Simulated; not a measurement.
Sb2Te3

Input

```
crystal:
  lattice:
    - [2.1738145374, 1.2550524083, 10.3517891151]
    - [-2.1738145374, 1.2550524083, 10.3517891151]
    - [0.0, -2.5101048167, 10.3517891151]
  atoms:
    - { symbol: Te, position: [0.0, 0.0, 0.0] }
    - { symbol: Te, position: [0.2128, 0.2128, 0.2128] }
    - { symbol: Te, position: [0.7872, 0.7872, 0.7872] }
    - { symbol: Sb, position: [0.6012, 0.6012, 0.6012] }
    - { symbol: Sb, position: [0.3988, 0.3988, 0.3988] }
hamiltonian:
  xc: pbe
  pseudopotentials: { kind: nc, accuracy: standard }
kpoints:
  mp_grid: { grid: [7, 7, 7] }
scf:
  occupations: { method: fermi_dirac, width: 0.05 }
output:
  forces: true
  stress: true
  eigenvalues: true
  write_density: true
  write_potential: true
  elf: true
  volumetric_format: npy
```

Launched as:

```sh
dft run input.yaml --threads 2 --pin off --max-ram 5120MiB --backend cpu --events-out ev --progress --plain --runs-dir out
```

Below, planes, directions and counts refer to the conventional cell (a = 4.35 Å, b = 4.35 Å, c = 31.06 Å, α = 90.00°, β = 90.00°, γ = 120.00°).

Space group R-3m.

Level of theory: the program Kohn-Sham DFT of a periodic cell, PBE, PseudoDojo standard.

The density is the valence pseudo-density of a pseudopotential calculation; it isn't the true density close to the nuclei.

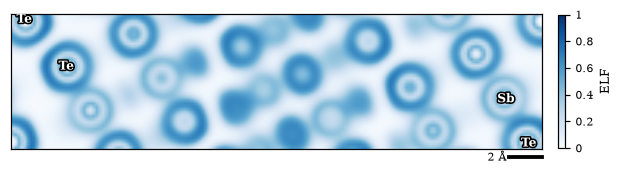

Figure 1. ELF on the (111) plane of the conventional cell.

**Read the bonding off the picture.**

- The section cuts through Te and Sb sites.
- Atoms just off the plane (Te, 0.3 Å away and Sb, 0.3 Å away) can leave unmarked features too.
- Sb–Te (3.04 Å): the ELF peaks at about 0.65 in the valence shell of Te, 1.3 Å from its nucleus, and is about 0.60 at the midpoint.

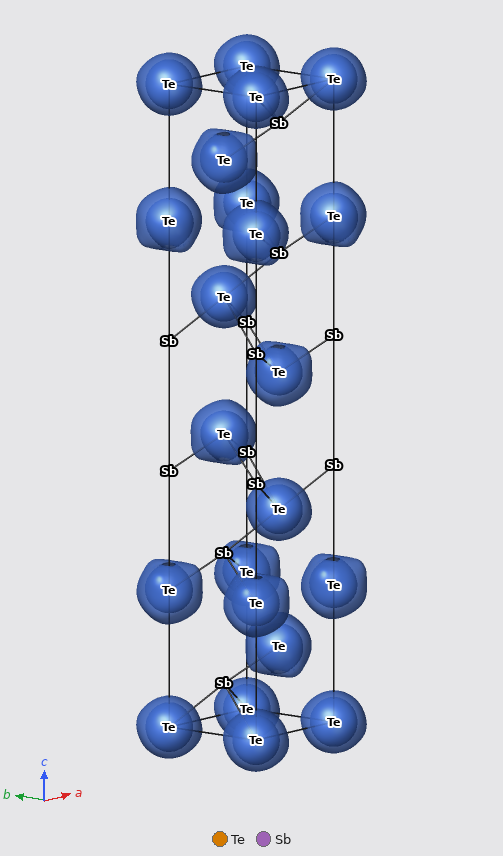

Figure 2. Isosurface of the electron localisation function at 0.55 (blue), seen at an oblique angle. Core shells and regions of very low density are left out. Sticks mark near contacts.

**What do the ELF domains correspond to?**

The surface consists of six regions on Te in which the atom's valence shell and bonds are merged and three regions wrapped around Te (the valence shell of each), counted in one cell of 15 atoms. Any copies at cell faces, edges or corners count once. Profiles from the grid: Sb–Te (3.23 Å): the ELF peaks at about 0.65 in the valence shell of Te, 1.3 Å from its nucleus, and is about 0.45 at the midpoint.

Run time: the PBE single point behind this (5 atoms in its input) took 50 s (wall time) on 2 threads of Arm Neoverse V2, with a peak memory of 1.3 GiB. The host was shared with other jobs. The program was a development build.
